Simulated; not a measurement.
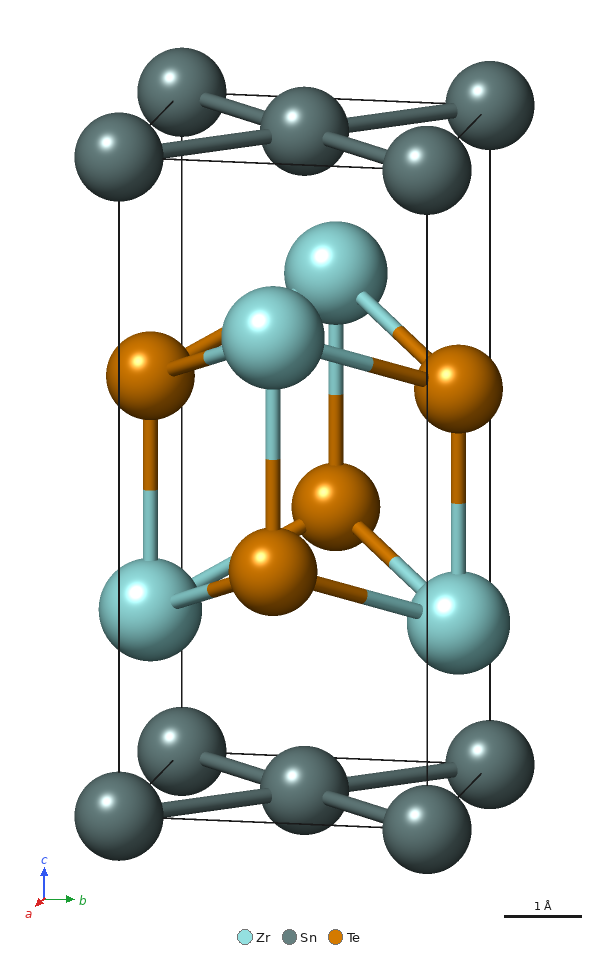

The figure gives a ball-and-stick picture of the atoms, viewed slightly off an axis. Thin lines show the simulation cell, with boundary atoms drawn in all their periodic places.

Input deck:
```yaml
crystal:
  lattice:
    - [4.1038691332, 0.0, 0.0]
    - [0.0, 4.1038691332, 0.0]
    - [0.0, 0.0, 8.8001201026]
  atoms:
    - { symbol: Zr, position: [0.5, 0.0, 0.2643106202] }
    - { symbol: Zr, position: [0.0, 0.5, 0.7356893798] }
    - { symbol: Sn, position: [0.0, 0.0, 0.0] }
    - { symbol: Sn, position: [0.5, 0.5, 0.0] }
    - { symbol: Te, position: [0.5, 0.0, 0.6189642821] }
    - { symbol: Te, position: [0.0, 0.5, 0.3810357179] }
basis:
  ecutwfc: 420
kpoints:
  mp_grid: { grid: [10, 10, 4] }
  band_path:
    path:
      - [[0.0, 0.0, 0.0], [0.0, 0.5, 0.0], [0.5, 0.5, 0.0], [0.0, 0.0, 0.0], [0.0, 0.0, 0.5], [0.0, 0.5, 0.5], [0.5, 0.5, 0.5], [0.0, 0.0, 0.5]]
      - [[0.0, 0.5, 0.0], [0.0, 0.5, 0.5]]
      - [[0.5, 0.5, 0.0], [0.5, 0.5, 0.5]]
    npoints: 14
hamiltonian:
  xc: pbe
scf:
  occupations: { method: gaussian, width: 0.1 }
  n_extra_bands: 15
output:
  forces: true
  stress: true
  eigenvalues: true
  populations: true
  dos: { projected: true, de: 0.02, nscf_kmesh: { grid: [12, 12, 5] } }
  bader: true
  write_density: true
  write_potential: true
  elf: true
  volumetric_format: npy
```
Run as:
```sh
dft run input.yaml --threads 1 --pin off --max-ram 2560MiB --backend cpu --events-out ev --progress --plain --runs-dir out
```

The numbers come from DFT PBE, scalar-relativistic, plane waves, PAW, using E_cut = 420 eV, k-point mesh 10×10×4, Gaussian smearing of 0.1 eV, no spin polarisation.

> What charge does Bader's analysis assign to each element?

Zr +1.39 e; Sn -0.48 e; Te -0.91 e.

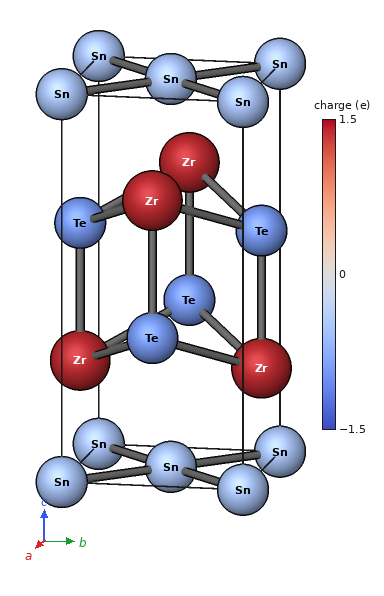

The atoms coloured by those charges.

The structure comes from a structure listed in the Materials Project. Earlier steps of the study, as a rule a relaxation of our own, may have changed the cell and positions, so they can lie some per cent off the listed ones. It was run through an electronic-structure code as a DFT input.

Cost: the PBE single point behind this (6 atoms in its input) took 2.5 min (wall time) on one thread of Arm Neoverse V1, with a peak memory of 0.89 GiB. The host was shared, and the program was a development build.
